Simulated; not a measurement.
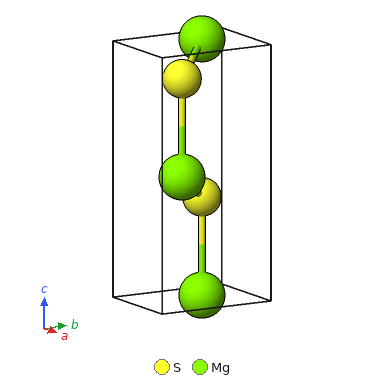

System: MgS, space group P6_3mc (No. 186). The picture shows the cell.

Input file:
```
crystal:
  lattice:
    - [4.0346224068, 0.0, 0.0]
    - [-2.0173112034, 3.494085499, 0.0]
    - [0.0, 0.0, 6.43229418]
  atoms:
    - { symbol: S, position: [0.6666666667, 0.3333333333, 0.87924415] }
    - { symbol: S, position: [0.3333333333, 0.6666666667, 0.37924415] }
    - { symbol: Mg, position: [0.3333333333, 0.6666666667, 0.99575485] }
    - { symbol: Mg, position: [0.6666666667, 0.3333333333, 0.49575485] }
hamiltonian:
  xc: pbesol
  pseudopotentials: { kind: paw }
kpoints:
  mp_grid: { grid: [6, 6, 4] }
scf:
  occupations: { method: fixed }
phonons:
  method: dfpt
  dielectric: true
  rigid_motions: translations
```

Run as:
```bash
dft run input.yaml --threads 2 --pin off --max-ram 5632MiB --backend cpu --events-out ev --progress --plain --runs-dir out
```

Method: Born effective charges by linear response at the zone centre, in units of the proton charge, Cartesian axes of the given cell; plane-wave DFT, no spin polarisation. Level: PBEsol.

k mesh 6×6×4; occupations fixed; potentials built-in PAW; wave cutoff 420 eV; density cutoff 1680 eV; program settings xc grid level 2, xc grid task dfpt_response.

What does the calculation give for the mean Born effective charge of each atom? The cases: S 1; S 2; Mg 1; Mg 2.

All are equal in size, 1.91 e, and the charges add up to 0.00 e. The diagonal components of each atom differ by at most 0.08 e. The Born charge xx, in e, is −1.879 for S 1, −1.879 for S 2, 1.879 for Mg 1 and 1.879 for Mg 2. The Born charge zz, in e, is −1.958 for S 1, −1.958 for S 2, 1.958 for Mg 1 and 1.958 for Mg 2.

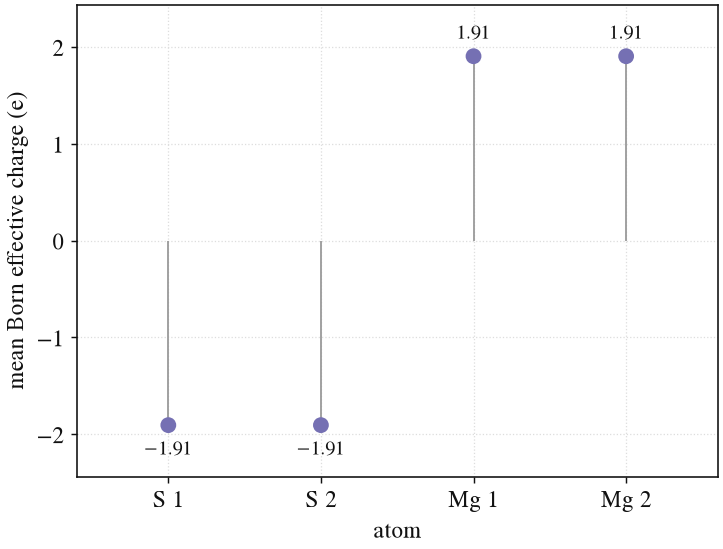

Time and hardware: a run of the PBEsol phonon calculation behind this needed 50 s of wall time on 2 threads of Arm Neoverse V2, with a peak memory of 0.65 GiB. The host was shared, so the time is rough. The program was a development build.
